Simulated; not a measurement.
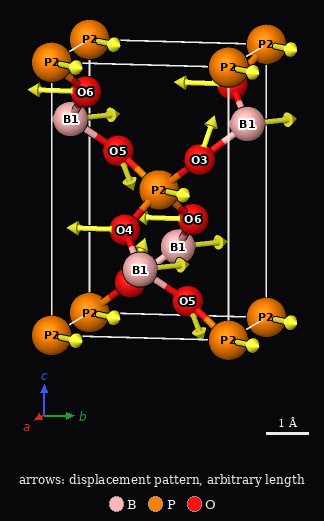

Lattice vibrations of a crystal of BPO₄, space group I-4 (No. 82), at the zone centre. The optical levels lie at 225 (×2), 436, 463, 512, 575, 592 (×2), 906, 918 (×2), 1028, 1050 (×2), 1098 cm⁻¹. One mode is drawn. The yellow arrows are the displacements of the atoms (eigenvector over the root of the mass), of arbitrary overall length and sign. Style: ball-and-stick. Shown: the conventional cell (2 times the calculation's cell), slightly off an axis. Lengths and directions refer to the drawn axes.

Theory: DFT PBEsol, scalar-relativistic, plane waves, PAW. (plane-wave cutoff 420 eV; k-point mesh 8 × 8 × 8; occupations fixed; no spin polarisation)

Frequencies are those without the non-analytic (LO–TO) term.

To which level does it belong?

The level at 592 cm⁻¹. This is the E mode (doubly degenerate; one member of the set is drawn), optical level 6 of 11, counted from below, infrared- and Raman-active by symmetry. It mainly bends the B–O, O–P bonds; the kinetic energy is shared as O 57 %, P 29 %, B 14 %. Its infrared intensity is 14 (D/Å)²/amu for the set.

The PBEsol phonon run behind this took 3.7 min of wall time on 2 threads of Arm Neoverse V2, with a peak memory of 1.5 GiB. The command was `dft run input.yaml --threads 2 --pin off --max-ram 7168MiB --backend cpu --events-out ev --progress --plain --runs-dir out`. The host was shared with other jobs. The program was a development build.
